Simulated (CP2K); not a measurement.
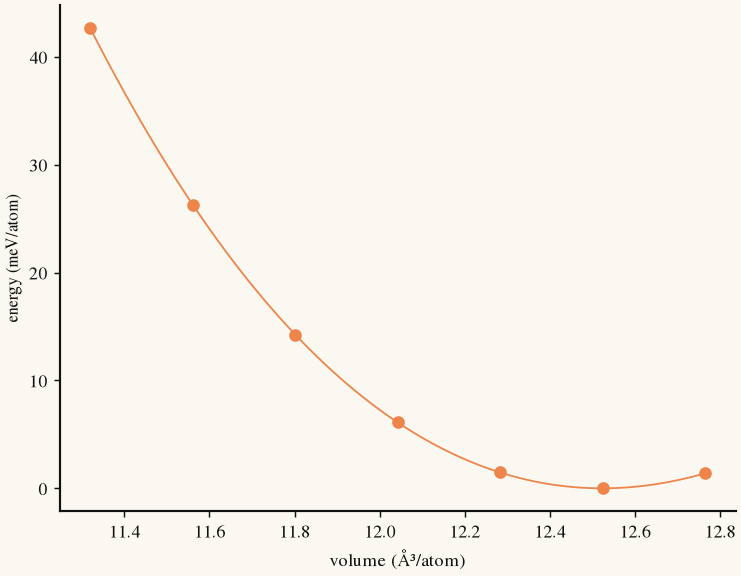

Plotted: energy against volume for CaO₂, space group I4/mmm (No. 139).

Structure:
```
CELL_PARAMETERS angstrom
4.08084 0.00000 0.00000
1.44413 3.81677 0.00000
-2.76249 -1.90839 2.31948
ATOMIC_POSITIONS crystal
Ca 0.50000 0.50000 0.00000
O 0.11205 0.11205 0.00000
O 0.88795 0.88795 0.00000
```

Method: DFT in Gaussian orbitals with a plane-wave density, no spin polarisation; energies at scaled volumes of the given cell, shape and fractions fixed, counted from the fit's minimum, third-order Birch-Murnaghan fit (CP2K 2026.2). Level: PBE.

- k mesh: 11×11×11
- occupations: Fermi–Dirac
- smearing width: 0.05 eV
- potentials: GTH PBE with UZH TZVP basis
- density cutoff: 8163 eV
- program settings: ngrids 5, basis sets Ca TZVP-MOLOPT-PBE-GTH-q10, basis sets O TZVP-MOLOPT-PBE-GTH-q6, cutoff ry 600 Ry, rel cutoff ry 60 Ry

Question: How stiff is the solid, and where is its volume at rest?

Answer: A third-order Birch–Murnaghan fit gives V0 = 12.52 Å³/atom, B0 = 99 GPa and B′ = 4.3.

Keep in mind: shape and atomic fractions are frozen while scaling, which makes layered, chain and framework solids too stiff.

The PBE equation of state behind this (3 atoms in its input) took 7.1 min (wall time) on one thread of Arm Neoverse V2. The host was shared with other jobs, which can slow a run.
